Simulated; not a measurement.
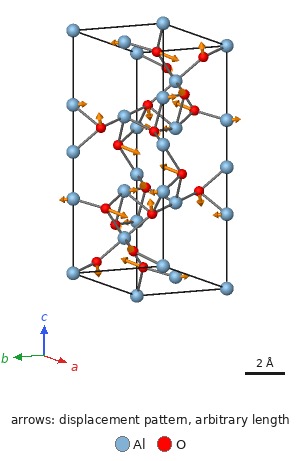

Lattice vibrations of a crystal of Al$_{2}$O$_{3}$, at the zone centre. The optical levels lie at 284, 328, 332 (×2), 381 (×2), 384 (×2), 450, 471 (×2), 524 (×2), 526 (×2), 533, 541, 579 (×2), 600, 638, 696 (×2), 709 (×2), 722, 744 cm⁻¹. One mode is drawn. The orange arrows are the displacements of the atoms (eigenvector over the root of the mass), of arbitrary overall length and sign. Style: ball-and-stick. Shown: the conventional cell (3 times the calculation's cell), from a free direction. Lengths and directions refer to the drawn axes.

These are results of DFT LDA, scalar-relativistic, plane waves, PAW, not measurements. Set-up: plane-wave cutoff 420 eV; k-point mesh 6 × 6 × 6; occupations gaussian; smearing width 0.05 eV; no spin polarisation.

Frequencies are those without the non-analytic (LO–TO) term.

To which level does it belong?

Answer. The level at 696 cm⁻¹. This is the E_g mode (doubly degenerate; one member of the set is drawn), optical level 15 of 18, counted from below, Raman-active by symmetry. The Al (3a) and Al (3b) atoms stay at rest; atoms of one kind move against one another, with no net shift of any sublattice; it stretches the shortest Al–O bonds (1.82 Å); the kinetic energy is shared as O 85 %, Al 15 %.

A run of the LDA phonon calculation behind this took 1.8 min (wall time) on 2 threads of virtual AMD Turin (Zen 5), with a peak memory of 0.59 GiB. Command: `dft run input.yaml --threads 2 --pin off --max-ram 5120MiB --backend cpu --events-out ev --progress --plain --runs-dir out`. The host was shared, and the program was a development build.
